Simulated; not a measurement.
# Single-point calculation of HfS

The run: single-point calculation of HfS (2 atoms in the cell). Method and program: DFT, PBEsol, plane waves, PAW, PAW set soft_1.

The structure derives from a Materials Project entry.

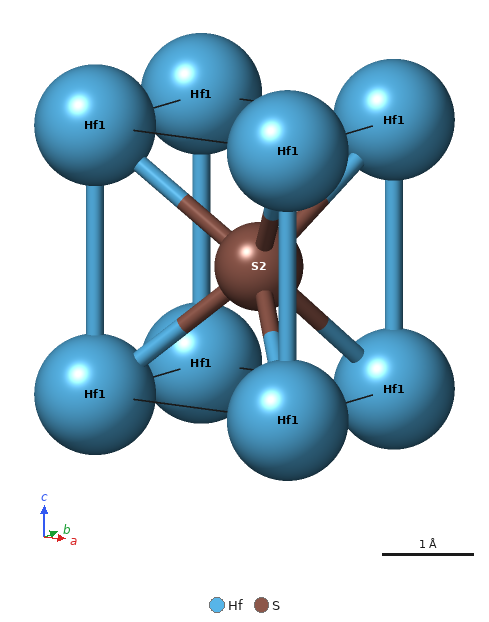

*The structure as given in the input (ball-and-stick view of the cell of the calculation, seen slightly off an axis; atoms are numbered from 1 in the order of the input).*

## Input
```yaml
crystal:
  lattice:
    - [3.3573736304, 0.0, 0.0]
    - [-1.6786868152, 2.9075708539, 0.0]
    - [0.0, 0.0, 3.0]
  atoms:
    - { symbol: Hf, position: [0.0, 0.0, 0.0] }
    - { symbol: S, position: [0.6666666667, 0.3333333333, 0.5] }
basis:
  ecutwfc: 420
kpoints:
  mp_grid: { grid: [15, 15, 14] }
hamiltonian:
  xc: pbesol
  pseudopotentials: { kind: paw, paw: { folder: soft_1 } }
scf:
  occupations: { method: fermi_dirac, width: 0.3 }
  n_extra_bands: 0
  max_iter: 100
output:
  forces: true
  eigenvalues: true
  stress: true
```

Hardware: 1 thread of Arm Neoverse V2, 24 GiB of memory available, shared host.

Launch command:
```bash
dft run input.yaml --threads 1 --pin off --max-ram 2048MiB --backend cpu --events-out ev --progress --plain --runs-dir out
```

## The program's output
```
Error: inconsistent input (scf.n_extra_bands, scf.occupations.method): n_bands = 16 leaves no empty band above the 16 bands per channel that the deck's 32 electrons occupy, and the occupations search for the Fermi level (a smearing at a finite width, or tetrahedra): a level found among occupied bands alone can fill a metal as an insulator; raise scf.n_extra_bands until at least 17 bands are solved (omitted, it auto-derives to 21) (see scf.n_extra_bands in the input reference)
```

## Outcome

| quantity | value |
| --- | --- |
| outcome | refused by the program |
| space group (tolerance 0.01 Å) | P-6m2 (187) |

## Diagnosis

A setting was made wrong on purpose: too few bands (`scf.n_extra_bands` and `scf.occupations`). Smearing needs empty bands above the Fermi level. The program refused the input: “inconsistent input (scf.n_extra_bands, scf.occupations.method): n_bands = 16 leaves no empty band above the 16 bands per channel that the deck's 32 electrons occupy, and the occupations search for the Fermi level (a smearing at a finite width, or tetrahedra): a level found among occupied bands alone can fill a metal as an insulator …”

Run time: the run behind this (2 atoms in its input) lasted 0.17 s of wall time on one thread of Arm Neoverse V2. The machine was shared, and the program was a development build.
